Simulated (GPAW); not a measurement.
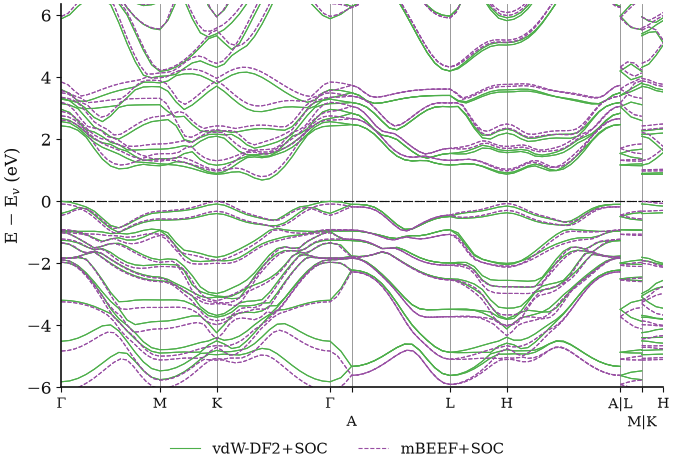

Band structures of MoTe2, space group P6_3/mmc (No. 194), 6 atoms in the cell (a = 3.518 Å, c = 13.974 Å (hexagonal axes)), by two methods on the same cell. Each is counted from its own valence-band top.

How do the methods compare?

Answer. vdW-DF2+SOC gives a gap of 0.69 eV along the path and mBEEF+SOC gives a gap of 0.80 eV along the path.

Settings. vdW-DF2+SOC: GPAW PAW data sets (gpaw-data 1.2.1), spin-orbit coupling, no magnetisation, 5×5×2 k mesh, 600 eV cutoff, Fermi-Dirac smearing of 0.05 eV (GPAW 26.7.0). mBEEF+SOC: GPAW PAW data sets (gpaw-data 1.2.1), spin-orbit coupling, no magnetisation, 5×5×2 k mesh, 600 eV cutoff, Fermi-Dirac smearing of 0.05 eV (GPAW 26.7.0).

The k mesh is coarse. Spin-orbit coupling was added after a scalar SCF, so levels and gaps hold it while energy, forces, pressure and moments don't. This program's spin-orbit splittings come out too wide for heavy elements. The PAW data sets were made with another functional. LDA, GGA and most meta-GGA functionals understate gaps.

Wall-clock times with 6 atoms in the input: mBEEF band structure, 4.6 min on one thread of AMD EPYC 9R45 (Zen 5); vdW-DF2 band structure, 5.6 min on one thread of Arm Neoverse V1. Each time covers all that its run computed. The hosts were shared with other jobs.
